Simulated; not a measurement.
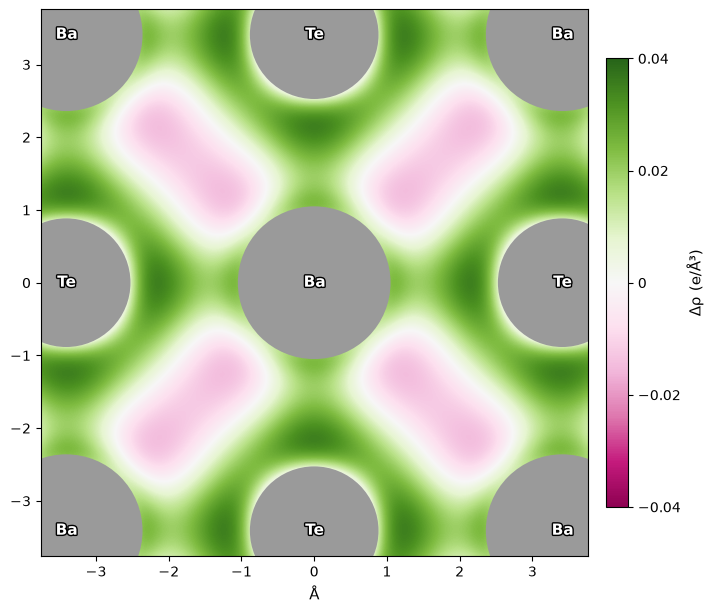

BaTe. Density of the crystal less the sum of free-atom densities: a map on the (100) plane of the conventional cell, with grey discs over the atomic cores. Cores are masked to 1.0 Å (Ba) and 0.9 Å (Te).

Space group Fm-3m; the calculation finds a residual pressure of about 4 GPa at this fixed cell.

Level of theory: DFT PBE, scalar-relativistic, plane waves, PAW.

The plotted fields are those of the smooth pseudo-waves, so they aren't physical inside the PAW spheres.

The calculation's input:

```
crystal:
  lattice:
    - [0.0, 3.41, 3.41]
    - [3.41, 0.0, 3.41]
    - [3.41, 3.41, 0.0]
  atoms:
    - { symbol: Ba, position: [0.0, 0.0, 0.0] }
    - { symbol: Te, position: [0.5, 0.5, 0.5] }
basis:
  ecutwfc: 420
  fft_grid_basis: typed
kpoints:
  mp_grid: { grid: [8, 8, 8] }
hamiltonian:
  xc: pbe
  pseudopotentials: { kind: paw }
scf:
  occupations: { method: gaussian, width: 0.05 }
output:
  forces: true
  stress: true
  eigenvalues: true
  bader: true
  write_density: true
  volumetric_format: npy
  elf: true
```

Launched as:

```sh
dft run input.yaml --threads 1 --pin off --max-ram 3072MiB --backend cpu --events-out ev --progress --plain --runs-dir out
```

The picture shows the conventional cell (a = 6.82 Å, b = 6.82 Å, c = 6.82 Å, α = 90.00°, β = 90.00°, γ = 90.00°).

### What does the deformation density say about the bonding?

Ba–Te (3.41 Å): Δρ is +0.02 e/Å³ at the midpoint. Over the whole cell, outside the masked cores, the largest gain, 0.03 e/Å³, lies 1.3 Å from a tellurium nucleus, and the largest loss, 0.02 e/Å³, lies 1.8 Å from a barium nucleus. The rearranged charge, half the integral of |Δρ|, is about 0.24 e an atom. Bader charges: Ba +1.31 and Te −1.31 e.

The run took 11 s on 1 thread of Arm Neoverse V1, with other jobs on the host, peak memory 0.36 GiB.
